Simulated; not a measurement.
The compound is Ba₂HN (space group R-3m, No. 166), taken as a calculation's input that goes back to an entry of the Crystallography Open Database (an earlier step may have relaxed or displaced it).

```yaml
crystal:
  lattice:
    - [4.02600, 0.00000, 0.00000]
    - [-2.01300, 3.48662, 0.00000]
    - [0.00000, 0.00000, 20.49300]
  atoms:
    - { symbol: Ba, position: [0.33333, 0.66667, 0.90671] }
    - { symbol: Ba, position: [0.00000, 0.00000, 0.75996] }
    - { symbol: H, position: [0.00000, 0.00000, 0.00000] }
    - { symbol: N, position: [0.66667, 0.33333, 0.83333] }
    - { symbol: Ba, position: [0.00000, 0.00000, 0.24004] }
    - { symbol: Ba, position: [0.66667, 0.33333, 0.09329] }
    - { symbol: H, position: [0.66667, 0.33333, 0.33333] }
    - { symbol: N, position: [0.33333, 0.66667, 0.16667] }
    - { symbol: Ba, position: [0.66667, 0.33333, 0.57337] }
    - { symbol: Ba, position: [0.33333, 0.66667, 0.42663] }
    - { symbol: H, position: [0.33333, 0.66667, 0.66667] }
    - { symbol: N, position: [0.00000, 0.00000, 0.50000] }
```

Bonds are taken as Ba–H below 3.4 Å and Ba–N below 3.1 Å. Atoms with one bond or none are removed and atoms with two bonds are replaced by edges, until no such atom is left.

Derive the underlying net.

The result is a uninodal 6-connected, three-periodic net: Ba, H and N are 6-connected nodes. It is the pcu net, known from NaCl, ReO3 and the B-X framework of perovskite. It is a single net, without interpenetration.

| node | links | point symbol | coordination sequence |
| --- | --- | --- | --- |
| Ba, H and N | 6 | 4^12.6^3 | 6 18 38 66 102 |

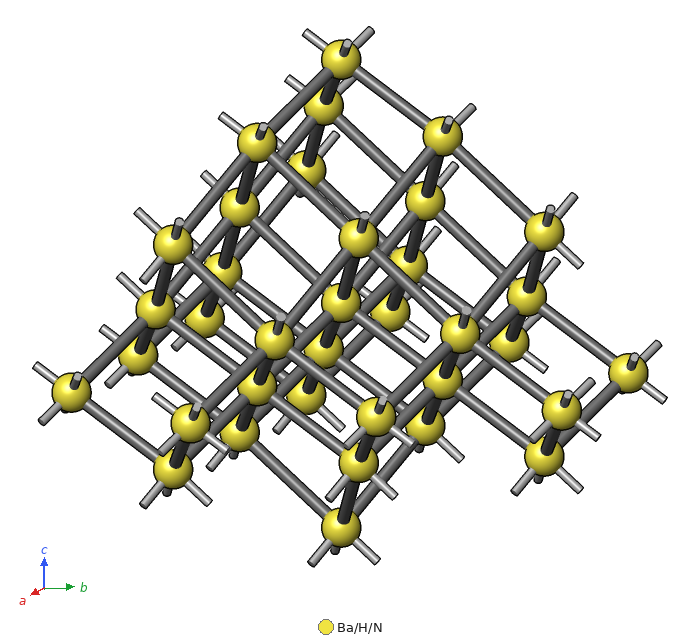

Nodes are coloured by topological kind. Short stubs are edges that leave the cut-out.

Run time: a run of the PBE single point behind this (4 atoms in its input) took 7.9 s of wall time on 2 threads of Arm Neoverse N1. Command: `dft run input.yaml --threads 2 --pin off --max-ram 2560MiB --backend cpu --events-out ev --progress --plain --runs-dir out`. The host was shared, and the program was a development build.
